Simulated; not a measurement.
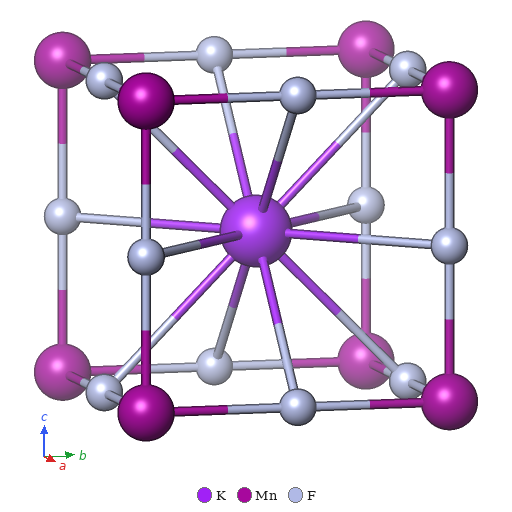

System: KMnF₃, space group Pm-3m (No. 221). The picture shows the conventional cell.

The given structure:
```cif
data_structure
_symmetry_space_group_name_H-M 'P 1'
_symmetry_Int_Tables_number 1
_cell_length_a 4.1893
_cell_length_b 4.1893
_cell_length_c 4.1893
_cell_angle_alpha 90.000
_cell_angle_beta 90.000
_cell_angle_gamma 90.000
_cell_volume 73.52
loop_
_atom_site_label
_atom_site_type_symbol
_atom_site_fract_x
_atom_site_fract_y
_atom_site_fract_z
_atom_site_occupancy
K1 K 0.50000 0.50000 0.50000 1
Mn1 Mn 0.00000 0.00000 0.00000 1
F1 F 0.50000 0.00000 0.00000 1
F2 F 0.00000 0.50000 0.00000 1
F3 F 0.00000 0.00000 0.50000 1
```

Calculation: volume and cell lengths of one structure relaxed by several density functionals; plane waves with PAW datasets, Γ-centred k mesh. All runs: collinear spin. The state reached is ferromagnetic.

- occupations: Gaussian
- smearing width: 0.02 eV

The space group named is that of the starting cell.

Predict the volume by functional. The cases: PBE+D3(BJ); PBE; LDA.

LDA gives 13.77 Å³/atom, PBE+D3(BJ) 15.08 Å³/atom and PBE 15.38 Å³/atom.

```tsv
functional	volume (Å³/atom)	gap on the k mesh (eV)
PBE+D3(BJ)	15.08	1.293
PBE	15.38	1.329
LDA	13.77	0.763
```

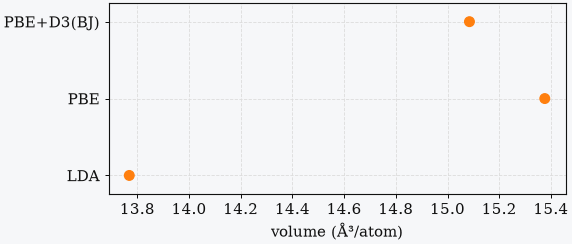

Note: another magnetic order may lie lower.

Wall-clock times with 5 atoms in the input, where recorded: PBE+D3(BJ) cell relaxation, 14 s on 2 threads of Arm Neoverse V2; LDA cell relaxation, 17 s on 2 threads of Arm Neoverse V2; PBE cell relaxation, 35 s on one thread of Intel Xeon 6975P-C (Granite Rapids). Each time covers all that its run computed. The hosts were shared, so the times are rough. The program was a development build.
